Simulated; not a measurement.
# V2O3: what the fields show

```cif
data_structure
_symmetry_space_group_name_H-M 'P 1'
_symmetry_Int_Tables_number 1
_cell_length_a 4.9418
_cell_length_b 4.9418
_cell_length_c 13.9903
_cell_angle_alpha 90.000
_cell_angle_beta 90.000
_cell_angle_gamma 120.000
_cell_volume 295.89
loop_
_atom_site_label
_atom_site_type_symbol
_atom_site_fract_x
_atom_site_fract_y
_atom_site_fract_z
_atom_site_occupancy
O1 O 0.70000 0.70000 0.75000 1
O2 O 0.03333 0.36667 0.41667 1
O3 O 0.36667 0.03333 0.08333 1
O4 O 0.00000 0.30000 0.75000 1
O5 O 0.33333 0.96667 0.41667 1
O6 O 0.66667 0.63333 0.08333 1
O7 O 0.30000 0.00000 0.75000 1
O8 O 0.63333 0.66667 0.41667 1
O9 O 0.96667 0.33333 0.08333 1
O10 O 0.63333 0.96667 0.91667 1
O11 O 0.96667 0.63333 0.58333 1
O12 O 0.30000 0.30000 0.25000 1
O13 O 0.33333 0.36667 0.91667 1
O14 O 0.66667 0.03333 0.58333 1
O15 O 0.00000 0.70000 0.25000 1
O16 O 0.03333 0.66667 0.91667 1
O17 O 0.36667 0.33333 0.58333 1
O18 O 0.70000 0.00000 0.25000 1
V1 V 0.66667 0.33333 0.98333 1
V2 V 0.00000 0.00000 0.65000 1
V3 V 0.33333 0.66667 0.31667 1
V4 V 0.00000 0.00000 0.85000 1
V5 V 0.33333 0.66667 0.51667 1
V6 V 0.66667 0.33333 0.18333 1
V7 V 0.66667 0.33333 0.68333 1
V8 V 0.00000 0.00000 0.35000 1
V9 V 0.33333 0.66667 0.01667 1
V10 V 0.33333 0.66667 0.81667 1
V11 V 0.66667 0.33333 0.48333 1
V12 V 0.00000 0.00000 0.15000 1
```

Space group R-3c; not relaxed (largest force 0.8 eV/Å); computed pressure about −6 GPa in this cell; spin-polarised.

Computed with DFT, PBEsol, PAW, plane waves, scalar-relativistic.

In a PAW calculation such maps are meaningful between the atoms, not at the nuclei.

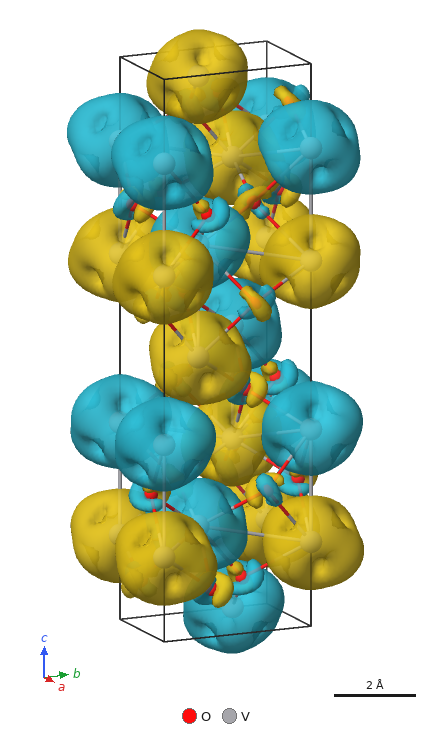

Figure 1. Isosurfaces of the magnetisation density (up minus down) at +0.03 (yellow) and −0.03 e/Å³ (cyan), seen slightly off an axis. Sticks mark near contacts.

Q: Describe the spin distribution.

A: The largest spin moments sit on V: +1.1 μB (×6) and −1.1 μB (×6) in one cell of 30 atoms: antiferromagnetic in this solution, which needn't be the ground state, with every nearest magnetic neighbour opposed. The cell of the calculation (10 atoms) carries 0.0 μB of net spin moment.

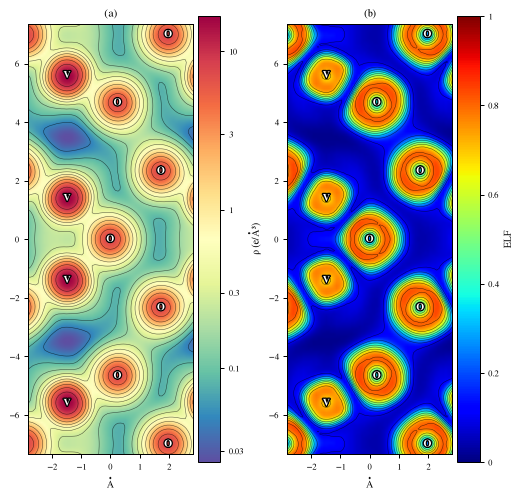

Figure 2. (a) valence pseudo-density; (b) ELF on the (100) plane of the cell of the magnetic structure.

Q: Interpret the plot.

A:
- The section cuts through O and V sites.
- V–O (1.97 Å): the density is about 0.65 e/Å³ at the midpoint; the ELF peaks at about 0.85 in the valence shell of O, 0.6 Å from its nucleus, and is about 0.20 at the midpoint; no shared electron pair shows on this line.
- V–V (2.80 Å): ρ at the midpoint is about 0.23 e/Å³; the ELF is about 0.15 at the midpoint: no localised pair shows between them.
- V–O (2.04 Å): ρ at the midpoint is about 0.55 e/Å³; the ELF peaks at about 0.85 in the valence shell of O, 0.6 Å from its nucleus, and is about 0.15 at the midpoint (no localised pair shows between them).
- Between the atoms the lowest density in this plane is 0.03 e/Å³.
- The features right at V lie inside the PAW spheres, where the map follows smoothed inner orbitals and isn't to be read closely.

Q: Does the calculation make it a metal, or give it a gap?

A: It has no gap at the Fermi level in this calculation; for some compounds with open d or f shells that is a failure of the functional, or of the magnetic order tried, and not a property.

Timing: the run behind this (10 atoms in its input) needed 17 s on 2 threads of Arm Neoverse V2, with a peak memory of 0.44 GiB. The command was `dft run input.yaml --threads 2 --pin off --max-ram 5120MiB --backend cpu --events-out ev --progress --plain --runs-dir out`. The host was shared, so the time is rough. The program was a development build.
